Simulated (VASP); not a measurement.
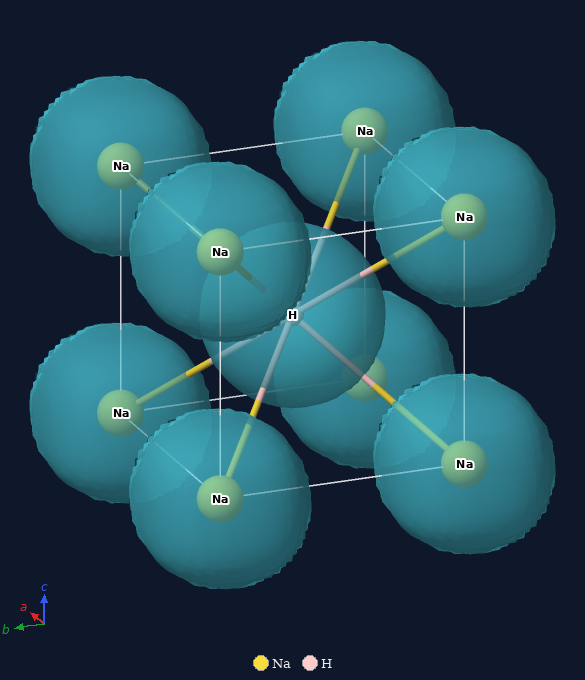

*NaH. Isosurface of the valence electron density at 0.1 e/Å³ (cyan), seen at an oblique angle. Sticks mark near contacts.*

Space group Pm-3m; a cell that goes back to a database of computed crystals (as listed there, or changed since), not necessarily the ambient phase; computed pressure about −2 GPa in this cell.

Theory: VASP, Kohn-Sham DFT of a periodic cell, PBE, VASP PAW PBE potentials, gw, light.

Which contacts does the surface bridge?

Answer. At this value the density breaks into separate islands; it holds about 90 % of the electrons treated as valence. It bridges none of the near contacts. It is pinched off along the shortest Na–H (2.56 Å) contacts. On the grid the lowest density along these lines, outside the cores, is 0.06 e/Å³ (Na–H, 2.56 Å).

Metal or insulator at this level of theory?

Answer. It is gapped, with a Kohn–Sham gap of 2.5 eV on the k-point mesh, an upper bound to the gap of this method.

The PBE single point behind this (2 atoms in its input) took 3 s on one MPI rank of AMD EPYC 9R45 (Zen 5). The command was `mpirun -np 1 vasp_std > vasp.out`. The host was shared with other jobs.
